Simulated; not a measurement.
System: BaSbPt, space group P-6m2 (No. 187).

Structure:
```
Ba Sb Pt
1.0
     4.57300    0.00000    0.00000
    -2.28650    3.96030    0.00000
     0.00000    0.00000    4.94210
Ba Sb Pt
1 1 1
Direct
  0.00000 0.00000 0.00000
  0.66667 0.33333 0.50000
  0.33333 0.66667 0.50000
```

How it was computed, with an electronic-structure code: volume, enthalpy and cell of a crystal along a series of hydrostatic pressures at zero temperature, keeping its symmetry; changes are against the given cell; the k mesh follows the cell and the gap; plane waves with PAW datasets, Γ-centred k mesh; energies extrapolated to zero smearing. Level: r2SCAN, no spin polarisation.

- wave cutoff: 500 eV
- occupations: Gaussian
- k mesh at zero pressure: 12×12×8
- smearing width at zero pressure: 0.1 eV

The change of b equals the change of a.

Predict the volume change, change of a, change of c and enthalpy change against applied pressure. The applied pressure takes the values −3, 0, 3, 8, 15 GPa.

The volume change falls from 5.87 % at applied pressure −3 GPa to −16.74 % at 15 GPa. The change of a falls from 1.12 % at applied pressure −3 GPa to −2.43 % at 15 GPa. The change of c falls from 3.52 % at applied pressure −3 GPa to −12.54 % at 15 GPa. The enthalpy change rises from −0.57 eV/atom at applied pressure −3 GPa to 2.53 eV/atom at 15 GPa.

| applied pressure (GPa) | volume change (%) | change of a (%) | change of c (%) | enthalpy change (eV/atom) |
| --- | --- | --- | --- | --- |
| −3 | 5.87 | 1.12 | 3.52 | −0.57 |
| 0 | 0.00 | 0.00 | 0.00 | 0.00 |
| 3 | −4.54 | −0.82 | −2.94 | 0.55 |
| 8 | −10.42 | −1.74 | −7.21 | 1.41 |
| 15 | −16.74 | −2.43 | −12.54 | 2.53 |

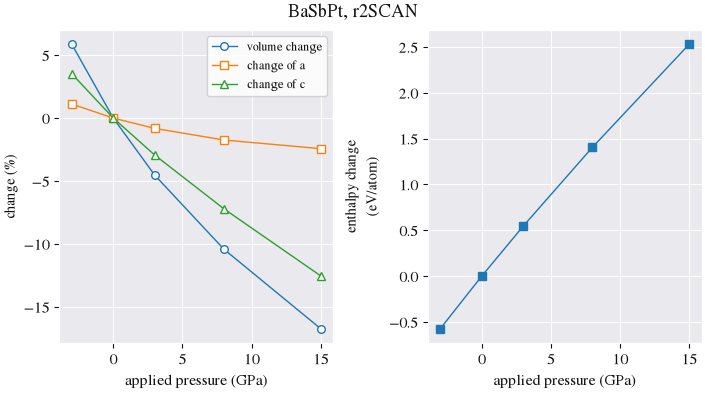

Cost: 5 timed runs behind this (inputs of 3 atoms) needed 1.7 to 2.8 min of wall time each (median 2.1 min), on one thread (processor not recorded). Of these: r2SCAN cell relaxation, 2.8 min. The program was a development build.
